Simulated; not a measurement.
# La₂PdO₄: geometry relaxation (part 1 of 2)

La₂PdO₄ (I4/mmm, 7 atoms in the cell), computed with DFT PBE, scalar-relativistic, plane waves, PAW, no spin polarisation.

The structure derives from an entry of the Crystallography Open Database.

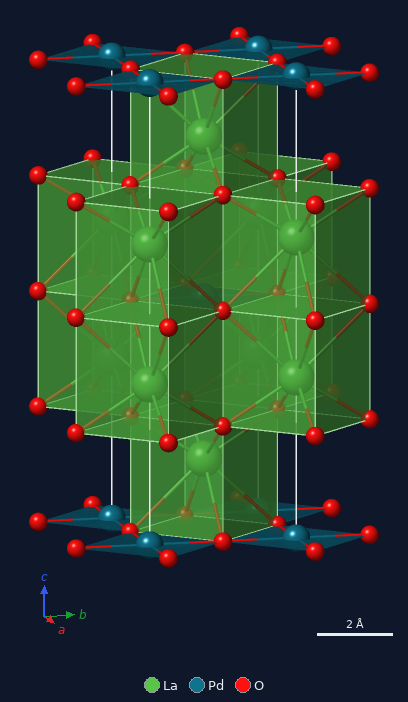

The input geometry (polyhedral view of the cell 2 times as large as that of the calculation, set on its symmetry axes, seen slightly off an axis; polyhedra are completed across the faces of the cell). An atom can appear more than once, as a periodic image.

**Input file**
```yaml
crystal:
  lattice:
    - [-2.042330048, 2.042330048, 6.3340878339]
    - [2.042330048, -2.042330048, 6.3340878339]
    - [2.042330048, 2.042330048, -6.3340878339]
  atoms:
    - { symbol: La, position: [0.3485411758, 0.3485411758, 0.0] }
    - { symbol: La, position: [0.6514588242, 0.6514588242, 0.0] }
    - { symbol: Pd, position: [0.0, 0.0, 0.0] }
    - { symbol: O, position: [0.5, 0.0, 0.5] }
    - { symbol: O, position: [0.0, 0.5, 0.5] }
    - { symbol: O, position: [0.75, 0.25, 0.5] }
    - { symbol: O, position: [0.25, 0.75, 0.5] }
basis:
  ecutwfc: 420
kpoints:
  mp_grid: { grid: [10, 10, 10] }
hamiltonian:
  xc: pbe
scf:
  occupations: { method: gaussian, width: 0.05 }
output:
  forces: true
  stress: true
  eigenvalues: true
  write_density: true
  write_potential: true
  elf: true
  volumetric_format: npy
relax:
  adjacent_minimum: "off"
  f_tol: 0.005
  max_steps: 80
  cell: { stress_tol: 0.05 }
```

Launch command:
```bash
dft run input.yaml --threads 8 --pin off --max-ram 14336MiB --backend cpu --events-out ev --progress --plain --runs-dir out
```

**Log**
```
basis.fft_grid_basis auto: the FFT boxes are laid along the combinations [[1, -1, 0], [0, 1, 0], [1, 0, 1]] of the cell's own vectors, 5.777, 6.962 and 4.085 Å long. The dense box has 40×48×30 points. Along the cell's own vectors, as sized, it would have 48×48×48, 1.92 times as many. Of the 16 symmetry operations that the crystal satisfies within crystal.symmetry.tolerance (time reversal apart; of a slab, those that keep its plane) the dense box along the cell's own vectors carries 16, and the one as laid loses 14 of those. basis.fft_grid_basis: typed keeps the cell's own vectors: state it where this run's energies or levels are differenced outside the engine with another run's, or held beside a run that keeps those vectors. Those combinations have planes normal to reciprocal vector 3, as the cell's own vectors have. Each planar average written beside output.write_density, output.write_potential has a row for each plane of the box: 30. The volumetric files lie along those combinations, not along the cell's own vectors: a cube or XSF file states them, and fields.json those of NumPy files.
Engine: dft, x86_64-unknown-linux-gnu
Pseudopotentials: kind: paw
Pseudopotential: La, paw, valence charge 11, recommended cutoff 420 eV (normal), La.paw
Pseudopotential: Pd, paw, valence charge 18, recommended cutoff 420 eV (normal), Pd.paw
Pseudopotential: O, paw, valence charge 6, recommended cutoff 420 eV (normal), O.paw
Functional definition: PBE
  parameter kappa = 0.804
  parameter beta = 0.06672455060314922
  exchange = pbe_x(kappa = kappa, mu = beta*pi^2/3)
  correlation = pbe_c(beta = beta)
Crystal: 7 atoms, lattice volume = 105.681 Å³
Basis set: ecut = 420 eV, 2073 PW (Γ), FFT grids on a1−a2, a2, a1+a3, exchange–correlation on 80×96×60 points (8 copies of the dense FFT grid, shifted against one another)
Bands: 39, of which v1, the nominal top of the filled ones, is band 32 counted from 1 (31 counted from 0)
Symmetry: 16 space group operations
Space group: I4/mmm (ITA 139), of the structure as read, at distance tolerance 4.7e-5 Å
k-points: 102 of 1000
Non-local potential: La, projectors of the file, l = 0: 3, l = 1: 2, l = 2: 2, l = 3: 3
Non-local potential: Pd, projectors of the file, l = 0: 2, l = 1: 2, l = 2: 2, l = 3: 1
Non-local potential: O, projectors of the file, l = 0: 2, l = 1: 2, l = 2: 1
PAW form: soft (Blöchl's): semilocal exchange-correlation on the pseudo side does not see the compensation charge
PAW one-centre angular grid: La, 590 points (default); XC on 64 Gauss nodes
PAW one-centre angular grid: Pd, 590 points (default); XC on 64 Gauss nodes
PAW one-centre angular grid: O, 110 points (default); XC on 64 Gauss nodes
Initial density: superposition of atomic densities (neutral atoms: chi_scale 0, normalization atom), corrected by the library's trained network
Initial wavefunctions: pseudopotential atomic-orbital guess
Functional: x = pbe(κ = 0.804, μ = 0.2195149727645171), c = pbe(β = 0.06672455060314922)
SCF iter   1: F=—  HF=-21750.821811 eV  |F-HF|=—  |Δ(HF+E_count)|=         —  Δρ=2.64e-3  dr2=3.53e-3  ethr=1.77e-3  ⟨swp⟩=7.2  Hψ=16813  notcnv=0  defer=29
preconditioner: auto → Kerker (q_TF=auto, 2.510 Å⁻¹)  [metal: Δε(μ)=0.003 eV  Ē_g=11.239 eV  σ=0.050 eV  W_gap=0.04  n_scr=32 (ndim 8)  ℏωp=26.0 eV  f_vac=0.006  D(μ)=4.92/eV (n_scr^D=32)]
SCF iter   2: F=—  HF=-21750.822904 eV  |F-HF|=—  |Δ(HF+E_count)|=   1.09e-3  Δρ=1.56e-3  dr2=2.52e-3  ethr=5.51e-6  ⟨swp⟩=2.6  Hψ=8369  notcnv=0  defer=110
SCF iter   3: F=—  HF=-21750.823030 eV  |F-HF|=—  |Δ(HF+E_count)|=   1.26e-4  Δρ=7.26e-4  dr2=4.50e-4  ethr=3.93e-6  ⟨swp⟩=2.2  Hψ=6097  notcnv=0  defer=112
SCF iter   4: F=—  HF=-21750.822934 eV  |F-HF|=—  |Δ(HF+E_count)|=   9.60e-5  Δρ=1.93e-4  dr2=1.92e-4  ethr=7.04e-7  ⟨swp⟩=2.0  Hψ=6611  notcnv=0  defer=112
SCF iter   5: F=—  HF=-21750.822904 eV  |F-HF|=—  |Δ(HF+E_count)|=   3.01e-5  Δρ=1.32e-4  dr2=1.02e-4  ethr=3.00e-7  ⟨swp⟩=1.0  Hψ=3732  notcnv=0  defer=112
SCF iter   6: F=—  HF=-21750.822882 eV  |F-HF|=—  |Δ(HF+E_count)|=   2.21e-5  Δρ=1.17e-4  dr2=3.15e-5  ethr=1.60e-7  ⟨swp⟩=2.6  Hψ=6060  notcnv=0  defer=112
SCF iter   7: F=—  HF=-21750.822900 eV  |F-HF|=—  |Δ(HF+E_count)|=   1.78e-5  Δρ=6.18e-5  dr2=6.70e-6  ethr=4.93e-8  ⟨swp⟩=2.0  Hψ=5185  notcnv=0  defer=120
SCF iter   8: F=—  HF=-21750.822899 eV  |F-HF|=—  |Δ(HF+E_count)|=   1.31e-6  Δρ=1.53e-5  dr2=3.26e-7  ethr=1.05e-8  ⟨swp⟩=2.0  Hψ=5641  notcnv=0  defer=121
SCF iter   9: F=-21750.822899 eV  HF=-21750.822899 eV  |F-HF|=1.80e-8  |Δ(HF+E_count)|=   1.06e-9  Δρ=5.29e-6  dr2=5.36e-8  ethr=1.56e-10  ⟨swp⟩=18.7  Hψ=33498  notcnv=0
SCF 1 converged in 9 iterations: F = -21750.822899 eV  dr2 = 5.36e-8
  greatest PAW one-centre occupation: 0.999 electrons in one spin orbital (limit 2), on the Pd atom at site 2 (counted from 0), in its partial waves of l = 0
relax step   1: F+E_penalty+E_count = -21750.82289871 eV  Δ(F+E_penalty+E_count) = +0.000e0 eV  max|allowed force component| = 2.648e-2 eV/Å  Δτ_max = 0.0000 Å  P = +0.204 GPa  Ω = 105.681 Å³  (9 SCF iters, dr2 threshold 1.00e-7 eV, accepted)
Crystal: 7 atoms, lattice volume = 105.768 Å³
Initial density: handed on by an earlier stage of this run
Initial wavefunctions: those handed on with the density
iter 1 solved again at ethr=3.74e-7 eV; its pass at ethr=3.10e-3 eV (dr2=2.40e-4 eV) is discarded
SCF iter   1: F=—  HF=-21750.822616 eV  |F-HF|=—  |Δ(HF+E_count)|=         —  Δρ=4.73e-4  dr2=2.38e-4  ethr=3.74e-7  ⟨swp⟩=2.0  Hψ=22169  notcnv=0
preconditioner: auto → Kerker (q_TF=auto, 2.509 Å⁻¹)  [metal: Δε(μ)=0.003 eV  Ē_g=11.248 eV  σ=0.050 eV  W_gap=0.03  n_scr=32 (ndim 8)  ℏωp=26.0 eV  f_vac=0.006  D(μ)=4.91/eV (n_scr^D=32)]
SCF iter   2: F=—  HF=-21750.822583 eV  |F-HF|=—  |Δ(HF+E_count)|=   3.24e-5  Δρ=1.84e-4  dr2=4.89e-5  ethr=3.73e-7  ⟨swp⟩=2.0  Hψ=5088  notcnv=0
SCF iter   3: F=—  HF=-21750.822603 eV  |F-HF|=—  |Δ(HF+E_count)|=   1.98e-5  Δρ=8.66e-5  dr2=1.99e-5  ethr=7.64e-8  ⟨swp⟩=1.7  Hψ=5795  notcnv=0
SCF iter   4: F=—  HF=-21750.822599 eV  |F-HF|=—  |Δ(HF+E_count)|=   3.64e-6  Δρ=2.93e-5  dr2=3.02e-6  ethr=3.11e-8  ⟨swp⟩=2.1  Hψ=6019  notcnv=0
SCF iter   5: F=—  HF=-21750.822599 eV  |F-HF|=—  |Δ(HF+E_count)|=   7.53e-7  Δρ=1.39e-5  dr2=5.08e-7  ethr=4.72e-9  ⟨swp⟩=2.4  Hψ=6518  notcnv=0
SCF iter   6: F=-21750.822599 eV  HF=-21750.822599 eV  |F-HF|=4.00e-8  |Δ(HF+E_count)|=   7.41e-8  Δρ=6.65e-6  dr2=8.42e-8  ethr=3.13e-10  ⟨swp⟩=12.1  Hψ=32401  notcnv=0
SCF 2 converged in 6 iterations: F = -21750.822599 eV  dr2 = 8.42e-8
relax step   2: F+E_penalty+E_count = -21750.82259852 eV  Δ(F+E_penalty+E_count) = +3.002e-4 eV  max|allowed force component| = 6.518e-2 eV/Å  Δτ_max = 0.0037 Å  P = -0.051 GPa  Ω = 105.768 Å³  energy of the carried Pulay correction = -2.531e-4 eV  (6 SCF iters, dr2 threshold 2.00e-7 eV, rejected (line search))
Crystal: 7 atoms, lattice volume = 105.769 Å³
iter 1 solved again at ethr=1.92e-7 eV; its pass at ethr=3.10e-3 eV (dr2=1.23e-4 eV) is discarded
SCF iter   1: F=—  HF=-21750.822765 eV  |F-HF|=—  |Δ(HF+E_count)|=         —  Δρ=3.50e-4  dr2=1.28e-4  ethr=1.92e-7  ⟨swp⟩=2.0  Hψ=22070  notcnv=0
preconditioner: auto → Kerker (q_TF=auto, 2.509 Å⁻¹)  [metal: Δε(μ)=0.002 eV  Ē_g=11.250 eV  σ=0.050 eV  W_gap=0.03  n_scr=32 (ndim 8)  ℏωp=26.0 eV  f_vac=0.005  D(μ)=4.91/eV (n_scr^D=32)]
SCF iter   2: F=—  HF=-21750.822748 eV  |F-HF|=—  |Δ(HF+E_count)|=   1.69e-5  Δρ=1.46e-4  dr2=2.72e-5  ethr=1.92e-7  ⟨swp⟩=2.0  Hψ=5053  notcnv=0
SCF iter   3: F=—  HF=-21750.822768 eV  |F-HF|=—  |Δ(HF+E_count)|=   1.99e-5  Δρ=6.78e-5  dr2=9.54e-6  ethr=4.25e-8  ⟨swp⟩=2.4  Hψ=5925  notcnv=0
SCF iter   4: F=—  HF=-21750.822766 eV  |F-HF|=—  |Δ(HF+E_count)|=   2.31e-6  Δρ=2.01e-5  dr2=8.85e-7  ethr=1.49e-8  ⟨swp⟩=2.0  Hψ=6083  notcnv=0
SCF iter   5: F=—  HF=-21750.822767 eV  |F-HF|=—  |Δ(HF+E_count)|=   8.03e-7  Δρ=1.01e-5  dr2=2.23e-7  ethr=1.38e-9  ⟨swp⟩=2.3  Hψ=6304  notcnv=0
SCF iter   6: F=—  HF=-21750.822767 eV  |F-HF|=—  |Δ(HF+E_count)|=   3.13e-8  Δρ=3.95e-6  dr2=5.47e-8  ethr=3.48e-10  ⟨swp⟩=2.5  Hψ=6758  notcnv=0
SCF iter   7: F=—  HF=-21750.822767 eV  |F-HF|=—  |Δ(HF+E_count)|=   3.47e-9  Δρ=1.87e-6  dr2=5.89e-9  ethr=8.55e-11  ⟨swp⟩=2.0  Hψ=6153  notcnv=0
SCF iter   8: F=—  HF=-21750.822767 eV  |F-HF|=—  |Δ(HF+E_count)|=  4.22e-10  Δρ=8.75e-7  dr2=1.31e-9  ethr=9.20e-12  ⟨swp⟩=2.0  Hψ=6731  notcnv=0
SCF iter   9: F=—  HF=-21750.822767 eV  |F-HF|=—  |Δ(HF+E_count)|=    0.00e0  Δρ=3.04e-7  dr2=9.74e-11  ethr=2.05e-12  ⟨swp⟩=2.0  Hψ=5637  notcnv=0
SCF iter  10: F=-21750.822767 eV  HF=-21750.822767 eV  |F-HF|=3.64e-12  |Δ(HF+E_count)|=  2.18e-11  Δρ=9.81e-8  dr2=1.55e-11  ethr=1.00e-12  ⟨swp⟩=7.2  Hψ=21393  notcnv=0
SCF 3 converged in 10 iterations: F = -21750.822767 eV  dr2 = 1.55e-11
relax step   3: F+E_penalty+E_count = -21750.82276667 eV  Δ(F+E_penalty+E_count) = +1.320e-4 eV  max|allowed force component| = 8.193e-3 eV/Å  Δτ_max = 0.0005 Å  P = +0.055 GPa  Ω = 105.769 Å³  energy of the carried Pulay correction = -2.583e-4 eV  (10 SCF iters, accepted)
Crystal: 7 atoms, lattice volume = 105.780 Å³
iter 1 solved again at ethr=1.02e-8 eV; its pass at ethr=3.10e-3 eV (dr2=6.53e-6 eV) is discarded
SCF iter   1: F=—  HF=-21750.822726 eV  |F-HF|=—  |Δ(HF+E_count)|=         —  Δρ=8.80e-5  dr2=4.67e-6  ethr=1.02e-8  ⟨swp⟩=2.8  Hψ=22347  notcnv=0
preconditioner: auto → Kerker (q_TF=auto, 2.509 Å⁻¹)  [metal: Δε(μ)=0.002 eV  Ē_g=11.247 eV  σ=0.050 eV  W_gap=0.03  n_scr=32 (ndim 8)  ℏωp=26.0 eV  f_vac=0.005  D(μ)=4.91/eV (n_scr^D=32)]
SCF iter   2: F=—  HF=-21750.822752 eV  |F-HF|=—  |Δ(HF+E_count)|=   2.62e-5  Δρ=3.79e-5  dr2=7.04e-7  ethr=7.30e-9  ⟨swp⟩=2.0  Hψ=5833  notcnv=0
SCF iter   3: F=—  HF=-21750.822752 eV  |F-HF|=—  |Δ(HF+E_count)|=   2.62e-8  Δρ=1.35e-5  dr2=1.25e-7  ethr=1.10e-9  ⟨swp⟩=2.4  Hψ=6685  notcnv=0
SCF iter   4: F=—  HF=-21750.822752 eV  |F-HF|=—  |Δ(HF+E_count)|=   2.86e-8  Δρ=3.83e-6  dr2=2.17e-8  ethr=1.96e-10  ⟨swp⟩=2.3  Hψ=6416  notcnv=0
iter 5 did not close the SCF: its close was put off for the readings that it lacked (scf_convergence_deferred on its scf_iter line)
SCF iter   5: F=-21750.822752 eV  HF=-21750.822752 eV  |F-HF|=1.13e-9  |Δ(HF+E_count)|=   4.10e-9  Δρ=1.78e-6  dr2=6.21e-9  ethr=3.40e-11  ⟨swp⟩=2.0  Hψ=5157  notcnv=0
SCF iter   6: F=-21750.822752 eV  HF=-21750.822752 eV  |F-HF|=1.08e-9  |Δ(HF+E_count)|=   1.20e-9  Δρ=6.68e-7  dr2=1.61e-9  ethr=9.71e-12  ⟨swp⟩=5.8  Hψ=23814  notcnv=0
SCF 4 converged in 6 iterations: F = -21750.822752 eV  dr2 = 1.61e-9
relax step   4: F+E_penalty+E_count = -21750.82275236 eV  Δ(F+E_penalty+E_count) = +1.432e-5 eV  max|allowed force component| = 5.903e-4 eV/Å  Δτ_max = 0.0003 Å  P = +0.010 GPa  Ω = 105.780 Å³  energy of the carried Pulay correction = -2.907e-4 eV  (6 SCF iters, dr2 threshold 2.08e-8 eV, accepted)
Initial wavefunctions: pseudopotential atomic-orbital guess (no wavefunctions were taken with the density)
iter 1 solved again at ethr=7.31e-7 eV; its pass at ethr=3.10e-3 eV (dr2=4.68e-4 eV) is discarded
SCF iter   1: F=—  HF=-21750.822988 eV  |F-HF|=—  |Δ(HF+E_count)|=         —  Δρ=3.31e-5  dr2=3.50e-8  ethr=7.31e-7  ⟨swp⟩=3.2  Hψ=27637  notcnv=0  defer=2
eigensolver tolerance schedule: the retry pair's looser diagonalisation over-reported the residual by 13361.06 of it (diagonalisation noise at an unbounded share of the residual, at the tolerance the schedule requests for it); recorded, not acted on — ethr = c·dr2/N_el stays at c = 1.0e-1
preconditioner: auto → Kerker (q_TF=auto, 2.509 Å⁻¹)  [metal: Δε(μ)=0.002 eV  Ē_g=11.248 eV  σ=0.050 eV  W_gap=0.03  n_scr=32 (ndim 8)  ℏωp=26.0 eV  f_vac=0.005  D(μ)=4.91/eV (n_scr^D=32)]
SCF iter   2: F=—  HF=-21750.823023 eV  |F-HF|=—  |Δ(HF+E_count)|=   3.56e-5  Δρ=1.68e-5  dr2=1.02e-8  ethr=5.47e-11  ⟨swp⟩=3.1  Hψ=9145  notcnv=0
SCF iter   3: F=—  HF=-21750.823026 eV  |F-HF|=—  |Δ(HF+E_count)|=   3.07e-6  Δρ=2.20e-6  dr2=1.30e-9  ethr=1.59e-11  ⟨swp⟩=2.0  Hψ=5806  notcnv=0
SCF iter   4: F=—  HF=-21750.823026 eV  |F-HF|=—  |Δ(HF+E_count)|=   3.88e-8  Δρ=3.07e-7  dr2=2.88e-10  ethr=2.03e-12  ⟨swp⟩=2.5  Hψ=6941  notcnv=0
SCF iter   5: F=—  HF=-21750.823026 eV  |F-HF|=—  |Δ(HF+E_count)|=  3.64e-12  Δρ=2.60e-7  dr2=1.76e-10  ethr=1.00e-12  ⟨swp⟩=2.0  Hψ=7205  notcnv=0
SCF iter   6: F=-21750.823026 eV  HF=-21750.823026 eV  |F-HF|=4.37e-11  |Δ(HF+E_count)|=  2.91e-11  Δρ=1.48e-7  dr2=5.81e-11  ethr=1.00e-12  ⟨swp⟩=9.8  Hψ=23532  notcnv=0
SCF 5 converged in 6 iterations: F = -21750.823026 eV  dr2 = 5.81e-11
relax step   5: F+E_penalty+E_count = -21750.82302641 eV  Δ(F+E_penalty+E_count) = -2.741e-4 eV  max|allowed force component| = 6.302e-4 eV/Å  Δτ_max = 0.0000 Å  P = +0.014 GPa  Ω = 105.780 Å³  stress off target by 4.13e-2 GPa  SCF on the basis re-selected at this cell (its energy is not comparable with the rows above)  (6 SCF iters)
```

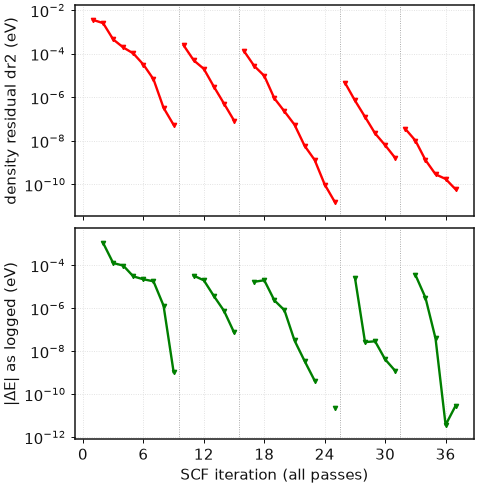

Convergence of the self-consistent field: density residual dr2 and size of the energy change against the SCF iteration. The dotted lines part the SCF passes of the relaxation: geometry steps, rejected trials and re-solves on a re-selected basis. The 5 passes take 6 to 10 iterations each, 37 in all.

The PBE cell relaxation behind this (7 atoms in its input) took 21 s (wall time) on 8 threads of Intel Xeon Platinum 8259CL (Skylake/Cascade Lake), with a peak memory of 0.88 GiB. The host was shared, and the program was a development build.
